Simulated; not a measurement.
Here is a crystal structure:

```
Sn O
1.0
     4.76897    0.00000    0.00000
     0.00000    4.76897    0.00000
     0.00000    0.00000    3.21207
Sn O
2 4
Cartesian
  0.0000 0.0000 0.0000
  2.3845 2.3845 1.6060
  1.4606 1.4606 0.0000
  0.9239 3.8451 1.6060
  3.3083 3.3083 0.0000
  3.8451 0.9239 1.6060
```

### Characterise the structure given above.

The solid is SnO2. The atoms follow space group P4_2/mnm (No. 136); the Bravais lattice is primitive tetragonal. It belongs to the family called rutile. Atoms per cell: 6 (2 Sn, 4 O). Around each Sn lie six O in a distorted octahedral arrangement at 2.07 Å. Each O has three Sn at 2.07 Å. The bonds build a three-dimensional framework.

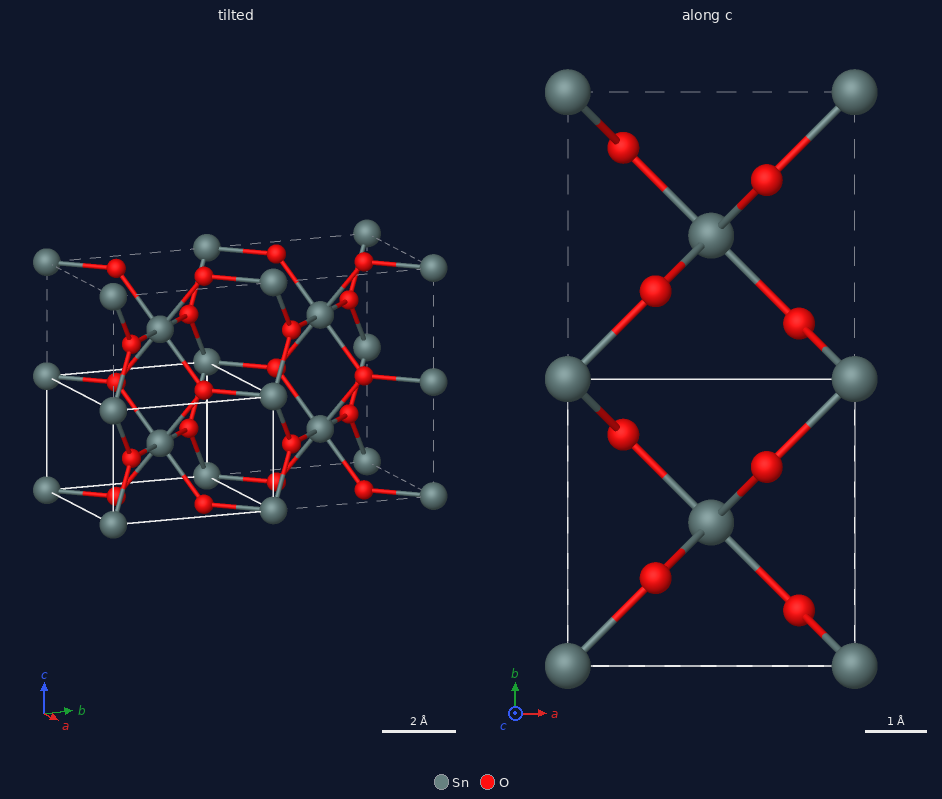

Shown here is a ball-and-stick view of the crystal, taken slightly off an axis and along the c axis. The solid frame is a single conventional unit cell within a 1×2×2 block. Colours: tin teal, oxygen red.

The structure was taken from a measured structure from the Crystallography Open Database. This is the structure after a relaxation with DFT PBEsol, scalar-relativistic, plane waves, PAW.

A run of the PBEsol cell relaxation behind this (6 atoms in its input) took 16 s (wall time) on 4 threads of Arm Neoverse V1, with a peak memory of 0.44 GiB. The command was `dft run input.yaml --threads 4 --pin off --max-ram 9216MiB --backend cpu --events-out ev --progress --plain --runs-dir out`. The host was shared, and the program was a development build.
